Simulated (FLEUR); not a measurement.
**BN: 5 runs along one coordinate**

System: BN (F-43m, 2 atoms in the cell).
Method: Kohn-Sham DFT of a periodic cell, LDA, all-electron, no spin polarisation (FLEUR MaX-R8.1 (later development tree)).

The 5 runs differ only in the geometry, by an even scaling of the cell at fixed fractional positions. The structure derives from a Materials Project entry.

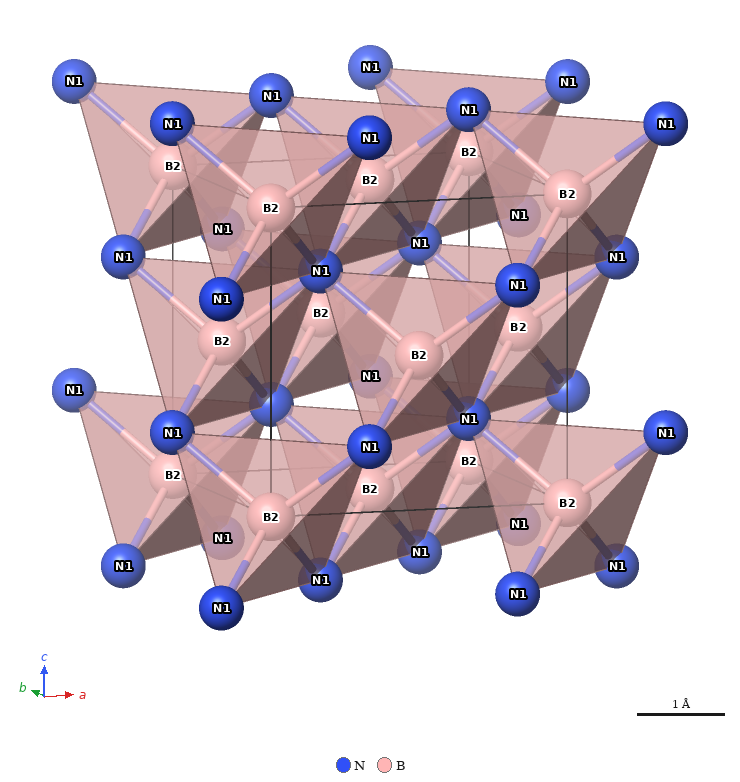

Figure 1. The structure of run 3 (polyhedral view of the cell 4 times as large as that of the calculation, set on its symmetry axes, seen slightly off an axis; polyhedra are completed across the faces of the cell; atoms are numbered from 1 in the order of the input).

## Input of run 3
```
<?xml version="1.0" encoding="UTF-8" standalone="no"?>
<fleurInput fleurInputVersion="0.39">
   <comment>
      BN                                                                                                  
   </comment>
   <calculationSetup>
      <cutoffs Kmax="5.41" Gmax="16.8" GmaxXC="16.8" numbands="0"/>
      <scfLoop itmax="60" minDistance="0.00001" maxIterBroyd="15" imix="Anderson" alpha="0.05" precondParam="0.0" spinf="2.0" sdNocoIR="T"/>
      <coreElectrons ctail="T" frcor="F" kcrel="0" coretail_lmax="0"/>
      <xcFunctional name="vwn" relativisticCorrections="F"/>
      <magnetism jspins="1"/>
      <soc l_soc="F" theta="0.0" phi="0.0" spav="F"/>
      <expertModes spex="0" secvar="F"/>
      <geometryOptimization l_f="F" forcealpha="1.0" forcemix="BFGS" epsdisp="0.00001" epsforce="0.00001"/>
      <ldaU l_linMix="F" mixParam="0.05" spinf="1.0"/>
   </calculationSetup>
   <cell>
      <bzIntegration valenceElectrons="8.0" mode="hist" fermiSmearingEnergy="0.00183747">
         <kPointListSelection listName="default-1"/>
         <!-- k-points included here -->
         <xi:include xmlns:xi="http://www.w3.org/2001/XInclude" href="kpts.xml"> </xi:include>
      </bzIntegration>
      <!-- symmetry operations included here -->
      <xi:include xmlns:xi="http://www.w3.org/2001/XInclude" href="sym.xml"> </xi:include>
      <bulkLattice scale="1.0000000000">
         <bravaisMatrix>
            <row-1>    0.0000000000000000     3.4260753536259245     3.4260753536259245</row-1>
            <row-2>    3.4260753536259245     0.0000000000000000     3.4260753536259245</row-2>
            <row-3>    3.4260753536259245     3.4260753536259245     0.0000000000000000</row-3>
         </bravaisMatrix>
      </bulkLattice>
   </cell>
   <atomSpecies>
      <species name="Nitrogen (N)" element="N" atomicNumber="7">
         <mtSphere radius="1.33" gridPoints="453" logIncrement="0.023"/>
         <atomicCutoffs lmax="8" lnonsphr="8"/>
         <electronConfig flipSpins="F">
            <coreConfig>(1s1/2)</coreConfig>
            <valenceConfig>(2s1/2) (2p1/2) (2p3/2)</valenceConfig>
            <stateOccupation state="(2p1/2)" spinUp="0.500000" spinDown="0.500000"/>
            <stateOccupation state="(2p3/2)" spinUp="1.000000" spinDown="1.000000"/>
         </electronConfig>
         <energyParameters s="2" p="2" d="3" f="4"/>
         <lo type="SCLO" l="0" n="2" eDeriv="2"/>
         <lo type="SCLO" l="1" n="2" eDeriv="2"/>
         <lo type="SCLO" l="2" n="3" eDeriv="2"/>
      </species>
      <species name="Boron (B)" element="B" atomicNumber="5">
         <mtSphere radius="1.33" gridPoints="453" logIncrement="0.022"/>
         <atomicCutoffs lmax="8" lnonsphr="8"/>
         <electronConfig flipSpins="F">
            <coreConfig>(1s1/2)</coreConfig>
            <valenceConfig>(2s1/2) (2p1/2) (2p3/2)</valenceConfig>
            <stateOccupation state="(2p1/2)" spinUp="0.166667" spinDown="0.166667"/>
            <stateOccupation state="(2p3/2)" spinUp="0.333333" spinDown="0.333333"/>
         </electronConfig>
         <energyParameters s="2" p="2" d="3" f="4"/>
         <lo type="SCLO" l="0" n="2" eDeriv="2"/>
         <lo type="SCLO" l="1" n="2" eDeriv="2"/>
         <lo type="SCLO" l="2" n="3" eDeriv="2"/>
      </species>
   </atomSpecies>
   <atomGroups>
      <atomGroup species="Nitrogen (N)">
         <relPos label="                   1">1.000/4.000 1.000/4.000 1.000/4.000</relPos>
         <force calculate="T" relaxXYZ="TTT"/>
      </atomGroup>
      <atomGroup species="Boron (B)">
         <relPos label="                   2">.0000000000 .0000000000 .0000000000</relPos>
         <force calculate="T" relaxXYZ="TTT"/>
      </atomGroup>
   </atomGroups>
   <output dos="F" band="F" slice="F">
      <checks vchk="F" cdinf="F"/>
      <bandDOS minEnergy="-.5*Htr" maxEnergy="0.5*Htr" sigma="0.015" storeEVData="T"/>
      <vacuumDOS vacdos="F" integ="F" star="F" nstars="0" locx1="0.0" locy1="0.0" locx2="0.0" locy2="0.0" nstm="0" tworkf="0.0"/>
      <unfoldingBand unfoldBand="F" supercellX="1" supercellY="1" supercellZ="1"/>
      <plotting iplot="0" polar="F">
         <plot TwoD="T" vec1="  1.0  0.0  0.0" vec2="  0.0  1.0  0.0" vec3="  0.0  0.0  1.0" zero="  0.0  0.0  0.0" file="plot"/>
      </plotting>
      <chargeDensitySlicing numkpt="0" minEigenval="0.0" maxEigenval="0.0" nnne="0" pallst="F"/>
      <specialOutput eonly="F"/>
      <moessbauerParams electricFieldGradient="T" isomerShift="T" coreHyperfine="T" valenceHyperfine="T"/>
      <magneticCircularDichroism mcd="F" energyLo="-10.0" energyUp="0.0"/>
   </output>
  <!-- We include the file relax.xml here to enable relaxations (see documentation) -->
  <xi:include xmlns:xi="http://www.w3.org/2001/XInclude" href="relax.xml"> <xi:fallback/> </xi:include>
</fleurInput>
```

Command:
```bash
inpgen -f crystal.txt -profile fastHighL; fleur_MPI
```

Run 2 has the same physical settings and fractional positions; its lattice vectors (Å) are:
```
   0.000000    1.788498    1.788498
   1.788498    0.000000    1.788498
   1.788498    1.788498    0.000000
```

## Results, with one run withheld

```tsv
run	volume per atom (Å³)	free energy per atom, from the lowest run given (meV)	gap on the mesh (eV)
1	5.602	0.00	4.49
2	5.721	?	?
3	5.959	6.00	4.41
4	6.198	36.97	4.36
5	6.317	59.16	4.34
```

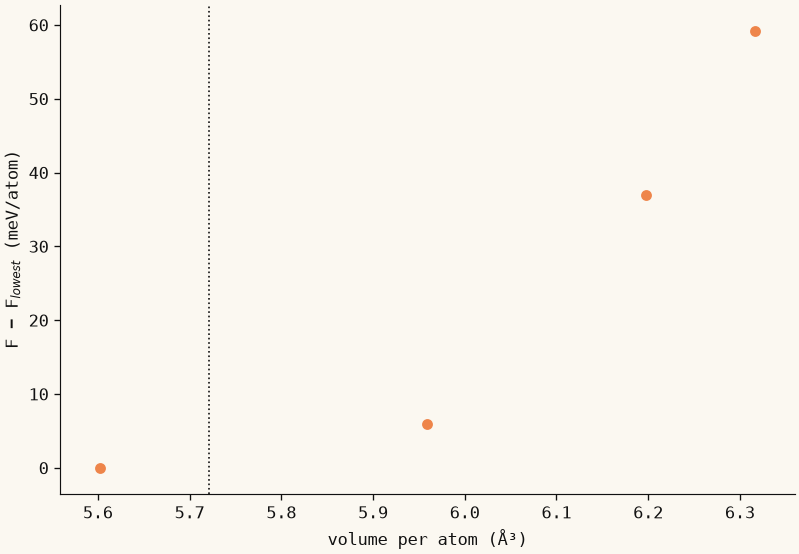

Figure 2. Free energy per atom of the runs given; the dotted line marks run 2.

What should run 2 give?

A quadratic polynomial in V^(−2/3) (the Birch–Murnaghan form), fitted to the 4 runs given, misses them by at most 0.08 meV per atom. With x = V^(−2/3) − 0.30257 Å⁻², it reads F = 10.81 − 3186.1 x + 1.6866e+05 x² (meV per atom). At run 2 it gives −4.17 meV per atom, and the run itself gives −4.15. The fit has its minimum at 5.738 Å³ per atom, where V d²F/dV² gives 408 GPa: the bulk modulus at this level, since symmetry fixes the shape and the positions. The gap on the mesh goes, without turning, from 4.49 eV in run 1 to 4.34 eV in run 5; run 2 has 4.47 eV. These are gaps of this functional on this mesh, which can miss the band edges; they aren't the measured gap.

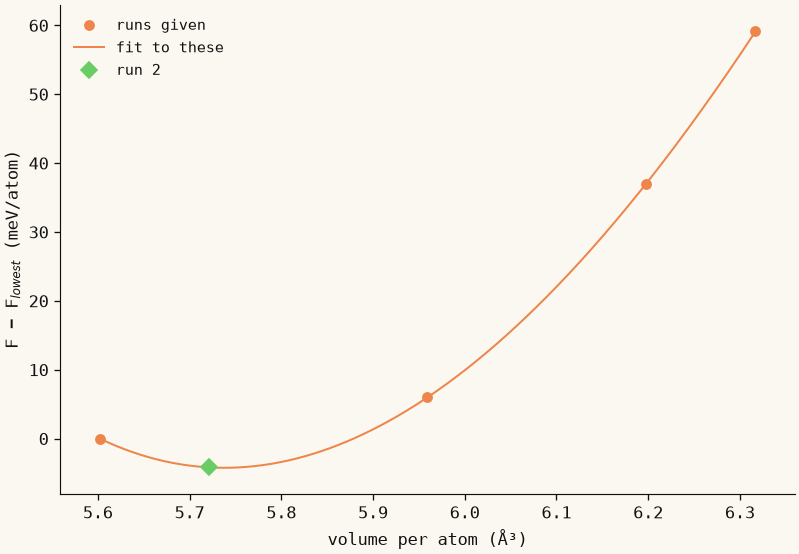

Figure 3. The fit and the withheld run.

## End of the output (run 2)
```
[...]

 Iteration:     6   Distance:       0.29706342 me/bohr^3
Nuclear radius smaller than smallest radial mesh point for atom type 2 -- skipping its core isomer shift
Nuclear radius smaller than smallest radial mesh point for atom type 2 -- skipping its isomer shift

 Iteration:     7   Distance:       0.12766979 me/bohr^3
Nuclear radius smaller than smallest radial mesh point for atom type 2 -- skipping its core isomer shift
Nuclear radius smaller than smallest radial mesh point for atom type 2 -- skipping its isomer shift

 Iteration:     8   Distance:       0.02352093 me/bohr^3
Nuclear radius smaller than smallest radial mesh point for atom type 2 -- skipping its core isomer shift
Nuclear radius smaller than smallest radial mesh point for atom type 2 -- skipping its isomer shift

 Iteration:     9   Distance:       0.00888620 me/bohr^3
Nuclear radius smaller than smallest radial mesh point for atom type 2 -- skipping its core isomer shift
Nuclear radius smaller than smallest radial mesh point for atom type 2 -- skipping its isomer shift

 Iteration:    10   Distance:       0.00029837 me/bohr^3
Nuclear radius smaller than smallest radial mesh point for atom type 2 -- skipping its core isomer shift
Nuclear radius smaller than smallest radial mesh point for atom type 2 -- skipping its isomer shift

 Iteration:    11   Distance:       0.00029937 me/bohr^3
Nuclear radius smaller than smallest radial mesh point for atom type 2 -- skipping its core isomer shift
Nuclear radius smaller than smallest radial mesh point for atom type 2 -- skipping its isomer shift

 Iteration:    12   Distance:       0.00002047 me/bohr^3
Nuclear radius smaller than smallest radial mesh point for atom type 2 -- skipping its core isomer shift
Nuclear radius smaller than smallest radial mesh point for atom type 2 -- skipping its isomer shift

 Iteration:    13   Distance:       0.00000774 me/bohr^3

 ********************************************************************
 Run finished successfully
 Stop message:
   all done
 ********************************************************************
```

Run times: 5 timed runs behind this (LDA equation of state; inputs of 2 atoms) needed 17 to 20 s of wall time each (median 19 s), on one thread of Intel Xeon 6975P-C (Granite Rapids). The hosts were shared with other jobs.
